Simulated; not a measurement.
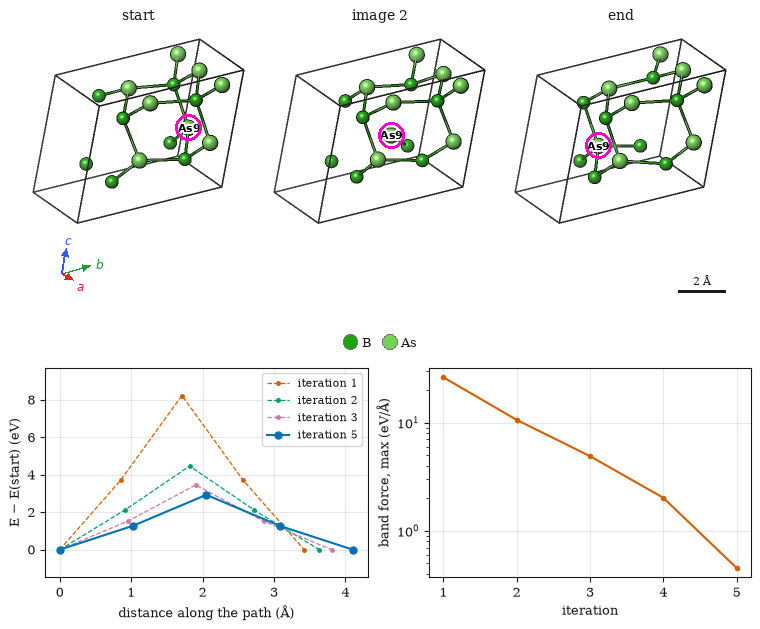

A search for the minimum-energy path of a defect cell of composition B8As7 (cell charge +3) with an As vacancy (15 atoms in the cell) by the nudged elastic band. Images are numbered from 0 (start) to 4 (end). The plot follows the band through its iterations. A ball-and-stick model of the reduced simulation cell (origin moved), seen slightly off an axis. The moving atom is ringed, with any periodic copies. Lengths and directions refer to the drawn axes. Bonds to atoms that aren't drawn are left out.

Theory: DFT PBEsol, scalar-relativistic, plane waves, PAW. Set-up: plane-wave cutoff 420 eV; k-point mesh 4 × 4 × 4; Gaussian smearing 0.05 eV; 3 movable images; climbing image from the first iteration; force threshold 0.05 eV/Å; iteration limit 5.

How did the profile develop, and is the result final?

The result isn't final. The band hadn't converged when the run stopped after 5 iterations. The largest component of the band force went from 26 to 0.45 eV/Å. The barrier read from it is provisional: over the last two iterations the highest image moved from 3.45 eV to 2.93 eV. The first iteration put the highest image at 8.23 eV. The barrier is about 2.93 eV in both directions, with image 2 at the top; the ends have the same energy.

Limits of the set-up: the periodic images lie only 6.7 Å apart, so the values are limited by the cell's size; the cell is charged, on a uniform background, and energies carry no finite-size correction.

Cost: 4.8 min on 4 threads of Arm Neoverse V2, with other jobs on the host, peak memory 2 GiB.
